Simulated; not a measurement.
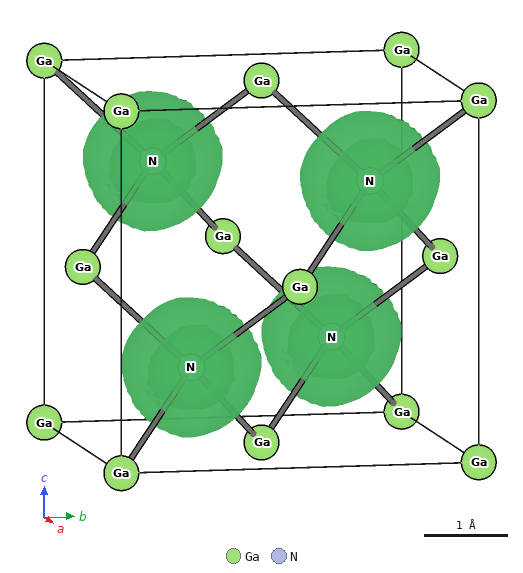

Figure. GaN. Isosurface of the ELF at 0.75 (green), seen slightly off an axis. Only the valence region is drawn (cores and ρ < 0.01 e/Å³ removed). Sticks mark near contacts.

Space group F-43m; a cell that goes back to a database of computed crystals (as listed there, or changed since), not necessarily the ambient phase; computed pressure about 14 GPa in this cell.

The calculation used an electronic-structure code, Kohn-Sham DFT of a periodic cell, PBE, built-in PAW small core.

In a PAW calculation such maps are meaningful between the atoms, not at the nuclei.

```
Ga N
1.0
     4.44609    0.00000    0.00000
     0.00000    0.00000   -4.44609
     0.00000    4.44609    0.00000
Ga N
4 4
Cartesian
  2.2230 0.0000 -2.2230
  0.0000 2.2230 -2.2230
  0.0000 0.0000 0.0000
  2.2230 2.2230 0.0000
  1.1115 1.1115 -3.3346
  3.3346 3.3346 -3.3346
  3.3346 1.1115 -1.1115
  1.1115 3.3346 -1.1115
```

> Where are the electrons localised?

At this value the surface marks out four regions wrapped around N (the valence shell of each), counted in one cell of 8 atoms. Any copies at cell faces, edges or corners count once.

Values along some short contacts:
Ga–N (1.93 Å): the ELF peaks at about 0.85 in the valence shell of N, 0.6 Å from its nucleus, and is about 0.50 at the midpoint.

> Metal or insulator at this level of theory?

It is gapped, with a Kohn–Sham gap of 2.0 eV on the k-point mesh, an upper bound to the gap of this method.

Timing: the PBE single point behind this (2 atoms in its input) needed 0.58 s of wall time on 2 threads of Intel Xeon Platinum 8581C (Emerald Rapids), with a peak memory of 0.33 GiB. The command was `dft run input.yaml --threads 2 --pin off --max-ram 5120MiB --backend cpu --events-out ev --progress --plain --runs-dir out`. The host was shared with other jobs. The program was a development build.
